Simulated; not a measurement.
**KF: 5 runs along one coordinate**

System: KF (I4/mmm, 2 atoms in the cell).
Method: DFT LDA, scalar-relativistic, plane waves, PAW, no spin polarisation.

The 5 runs differ only in the geometry, by a strain of the cell at fixed fractional positions. Against run 3, the strain is εxx = η and εyy = η. The structure derives from an entry of the Crystallography Open Database.

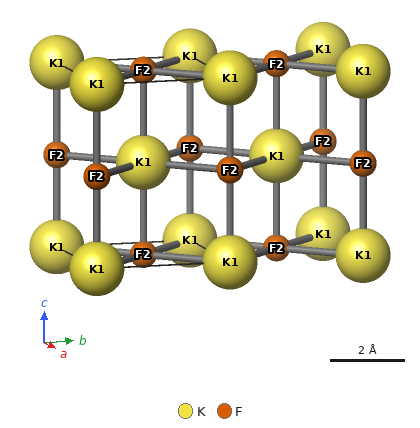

Figure 1. The structure of run 3 (ball-and-stick view of the cell 2 times as large as that of the calculation, set on its symmetry axes, repeated 1 × 2 × 1, seen slightly off an axis; atoms are numbered from 1 in the order of the input).

**Input of run 3**
```yaml
crystal:
  lattice:
    - [0.0, 2.6735, 2.539825]
    - [2.6735, 0.0, 2.539825]
    - [2.6735, 2.6735, 0.0]
  atoms:
    - { symbol: K, position: [0.0, 0.0, 0.0] }
    - { symbol: F, position: [0.5, 0.5, 0.5] }
basis:
  ecutwfc: 420
kpoints:
  mp_grid: { grid: [8, 8, 8] }
hamiltonian:
  xc: lda
scf:
  occupations: { method: gaussian, width: 0.05 }
output:
  forces: true
  stress: true
  eigenvalues: true
```

Lattice vectors (Å) and fractional positions of run 3:
```
   0.000000    2.673500    2.539825
   2.673500    0.000000    2.539825
   2.673500    2.673500    0.000000
K   0.000000  0.000000  0.000000
F   0.500000  0.500000  0.500000
```

Run 4 differs from it as follows:
```diff
-    - [0.0, 2.6735, 2.539825]
-    - [2.6735, 0.0, 2.539825]
-    - [2.6735, 2.6735, 0.0]
+    - [0.0, 2.7403375, 2.539825]
+    - [2.7403375, 0.0, 2.539825]
+    - [2.7403375, 2.7403375, 0.0]
```

**Results, with one run withheld**

| run | strain parameter η (%) | free energy per atom, from the lowest run given (meV) | pressure (GPa) | gap on the mesh (eV) |
| --- | --- | --- | --- | --- |
| 1 | −5.0000 | 3.87 | 2.38 | 6.66 |
| 2 | −2.5000 | 0.00 | −0.08 | 6.30 |
| 3 | 0.0000 | 10.73 | −1.79 | 5.97 |
| 4 | 2.5000 | ? | ? | ? |
| 5 | 5.0000 | 59.28 | −3.75 | 5.42 |

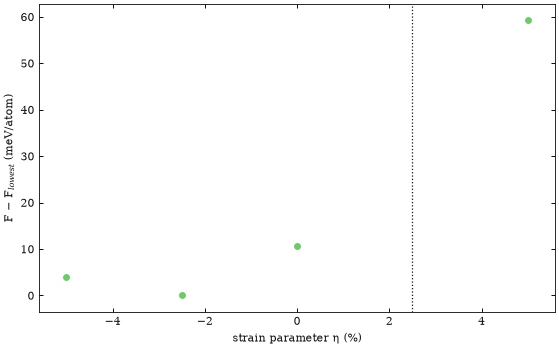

Figure 2. Free energy per atom of the runs given; the dotted line marks run 4.

Estimate the energy of run 4 from the others.

A quadratic polynomial in the coordinate, fitted to the 4 runs given, misses them by at most 1.22 meV per atom. With x = η + 0.6250, it reads F = 6.655 + 4.5215 x + 0.86418 x² (meV per atom). At run 4 it gives 29.22 meV per atom, and the run itself gives 31.61. The fit has its minimum at η = −3.2411 %. The gap on the mesh goes, without turning, from 6.66 eV in run 1 to 5.42 eV in run 5; run 4 has 5.68 eV. These are gaps of this functional on this mesh, which can miss the band edges; they aren't the measured gap.

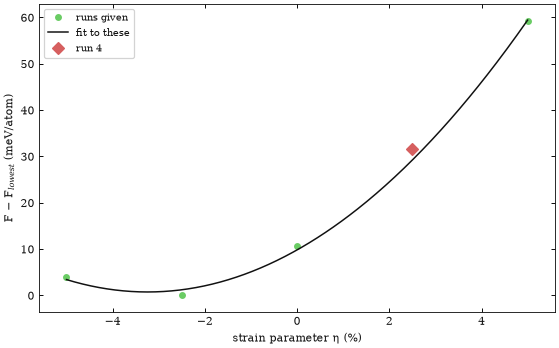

Figure 3. The fit and the withheld run.

**Output, shortened to warnings, some set-up lines, iterations and results (run 4)**
```
Basis set: ecut = 420 eV, 757 PW (Γ)
Symmetry: 16 space group operations
k-points: 59 of 512
Initial density: superposition of atomic densities (neutral atoms: chi_scale 0, normalization atom), corrected by the library's trained network
[...]
SCF iter   1: F=—  HF=-2292.732495 eV  |F-HF|=—  |Δ(HF+E_count)|=         —  Δρ=1.54e-2  dr2=6.89e-2  ethr=1.77e-3  ⟨swp⟩=5.9  Hψ=4512  notcnv=0
SCF iter   2: F=—  HF=-2292.718614 eV  |F-HF|=—  |Δ(HF+E_count)|=   1.39e-2  Δρ=1.07e-2  dr2=2.32e-2  ethr=4.31e-4  ⟨swp⟩=2.0  Hψ=1822  notcnv=0
SCF iter   3: F=—  HF=-2292.711958 eV  |F-HF|=—  |Δ(HF+E_count)|=   6.66e-3  Δρ=2.17e-3  dr2=8.56e-4  ethr=1.45e-4  ⟨swp⟩=2.0  Hψ=1315  notcnv=0
SCF iter   4: F=—  HF=-2292.711660 eV  |F-HF|=—  |Δ(HF+E_count)|=   2.97e-4  Δρ=3.92e-4  dr2=1.86e-5  ethr=5.35e-6  ⟨swp⟩=2.0  Hψ=1142  notcnv=0
SCF iter   5: F=—  HF=-2292.711653 eV  |F-HF|=—  |Δ(HF+E_count)|=   7.76e-6  Δρ=2.29e-5  dr2=7.96e-8  ethr=1.17e-7  ⟨swp⟩=2.2  Hψ=942  notcnv=0
SCF iter   6: F=-2292.711653 eV  HF=-2292.711653 eV  |F-HF|=1.11e-8  |Δ(HF+E_count)|=   2.98e-8  Δρ=7.59e-6  dr2=1.30e-8  ethr=4.97e-10  ⟨swp⟩=2.1  Hψ=2586  notcnv=0
SCF 1 converged in 6 iterations: F = -2292.711653 eV  dr2 = 1.30e-8
SCF converged after 6 iterations
Free energy (F): -2292.711653 eV
Harris-Foulkes:  -2292.711653 eV  (|F-HF|=1.11e-8)
Internal energy: -2292.711653 eV  (E = F + TS)
E sigma→0 (E₀):  -2292.711653 eV
Fermi energy:    3.946142 eV
--- Per-component energies (eV) ---
  E_band       = -129.094880
  E_kinetic    = 459.545123
  E_local      = -1114.542670  (includes V_loc(G=0)·N_el)
  E_nonlocal   = 91.005581
  E_hartree    = 398.845450
  E_xc         = -211.793053
  E_vxc        = -265.574475  (∫ρ·V_xc dr)
  E_paw        = -929.942462  (= ΣΔE_a)
  E_vpaw       = -97.217934  (= ΣTr[D̂ρ^β])
  E_aug_tail   = 0.002016  (compensation charges beyond the density's cutoff)
  E_ewald      = -986.202389
  E_core_change = 0.370752  (= ΣΔE_core)
  E_smearing   = -0.000000  (= −TS)
  E_closure    = 0.000000  (closes the sum)
  Σ components = -2292.711653   (vs F -2292.711653, Δ=0.00e0)
--- Forces (eV/Å), atoms counted from 1 ---
  atom   1  K      0.00000000     0.00000000     0.00000000
  atom   2  F      0.00000000    -0.00000000     0.00000000
  max |Σ_I F_I| component: 3.16e-29 eV/Å
--- Stress (GPa, compression-positive) ---
       -4.263897       0.000000       0.000000
        0.000000      -4.263897       0.000000
        0.000000       0.000000      -0.390099
  P = ⅓ Tr σ = -2.9726 GPa (-29.726 kbar)
```

Run times: 5 timed runs behind this (LDA single point; inputs of 2 atoms) took 1.4 to 2.6 s of wall time each (median 2.5 s), on one thread (processor not recorded). The program was a development build.
